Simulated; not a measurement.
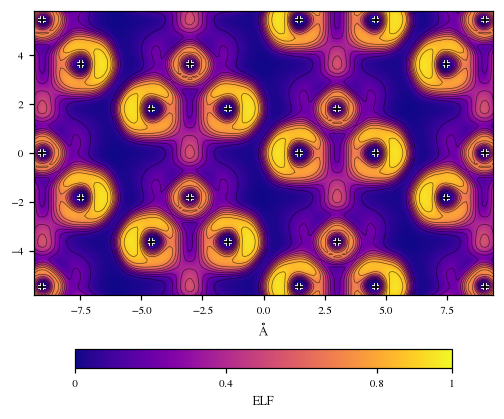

The ELF on a plane through atoms (crosses mark nuclei in the plane).

Computed with DFT PBE+D3(BJ), scalar-relativistic, plane waves, PAW.

Candidates:
A. WS₂, a = 3.16 Å, b = 3.16 Å, c = 18.12 Å, α = 90.00°, β = 90.00°, γ = 120.00°. Space group R3m.
B. CuB₁₆N₁₆ (cell with a defect), a = 6.66 Å, b = 6.66 Å, c = 6.66 Å, α = 97.63°, β = 97.63°, γ = 97.63°. Spin-polarised.
C. BN, a = 2.51 Å, b = 2.51 Å, c = 9.88 Å, α = 90.00°, β = 90.00°, γ = 120.00°. Space group R3m; a structure from a database of computed crystals, not necessarily the ambient phase.

Question: Which system is this?

Answer: Candidate A: WS₂ on the (110) plane of the conventional cell, which holds W and S. W–S (2.41 Å): the ELF peaks at about 0.85 in the valence shell of S, 0.8 Å from its nucleus, and is about 0.50 at the midpoint.

Wall times, where recorded: PBE+D3(BJ) cell relaxation (2 atoms), 17 s on 2 threads of Arm Neoverse V2; PBE+D3(BJ) relaxation (33 atoms), 3.3 min on 4 threads of Arm Neoverse V1. This isn't a like-for-like benchmark. The hosts were shared, and the program was a development build.
